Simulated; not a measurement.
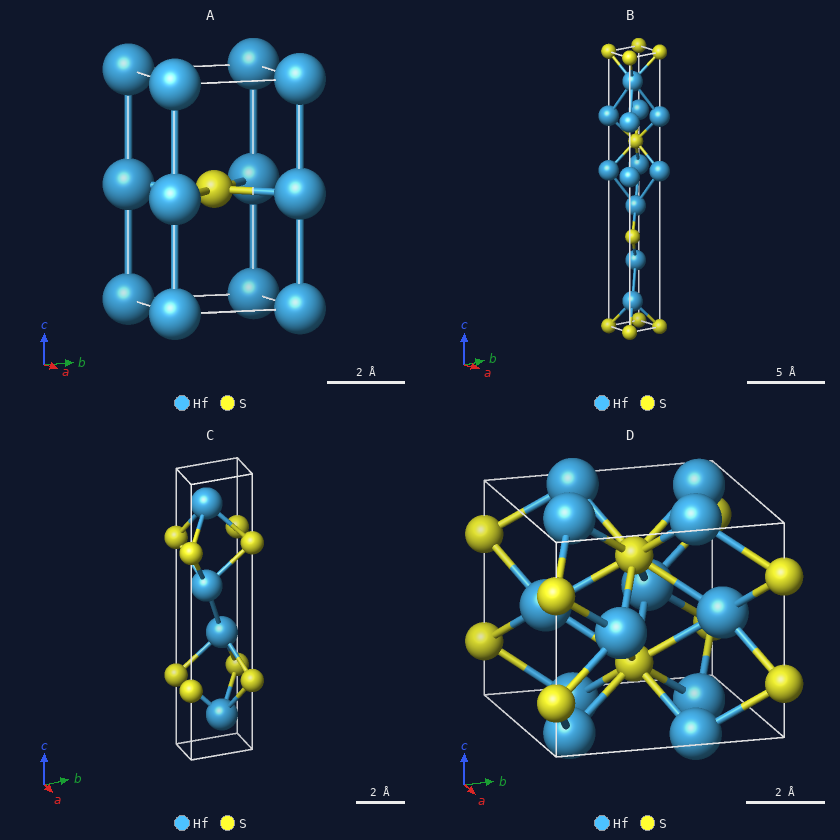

Four structures of Hf2S, each relaxed to rest (conventional cells in solid outline, small ones repeated, each panel with its own scale). Method: DFT PBE, scalar-relativistic, plane waves, PAW, without spin polarisation.

Name the structure in each panel.

Answer. A: 3 atoms a cell on a primitive tetragonal lattice, P4/mmm; B: 9 atoms a cell on a rhombohedral (trigonal R) lattice, R3m; C: 6 atoms a cell on a primitive hexagonal lattice, P6_3/mmc; D: 12 atoms a cell on a body-centred tetragonal lattice, I4/mcm.

Which of these is lowest in energy, and how far above it do the others lie?

Answer. C, then B (+49 meV/atom), D (+157 meV/atom) and A (+1184 meV/atom), energies at zero smearing.

Collect the results in a table.

Answer.
| panel | structure | E − E(lowest) (meV/atom) | volume (Å³/atom) | gap (eV) |
| --- | --- | --- | --- | --- |
| C | P6_3/mmc | 0 | 19.6 | metal |
| B | R3m | 49 | 19.4 | metal |
| D | I4/mcm | 157 | 18.1 | metal |
| A | P4/mmm | 1184 | 24.1 | metal |

Some of these may be structure types tried for this composition rather than known phases, and the most stable form need not be among them. Gaps are taken on the k-mesh, the band path or extra points of each run.

Timing: 4 timed runs behind this (PBE cell relaxation; inputs of 3 to 6 atoms) took 44 s to 11 min of wall time each, on one thread of various Arm Neoverse and Intel Xeon processors. Launch command of the longest: `dft run input.yaml --threads 1 --pin off --max-ram 2560MiB --backend cpu --events-out ev --progress --plain --runs-dir out`. The hosts were shared, so the times are rough. The program was a development build.
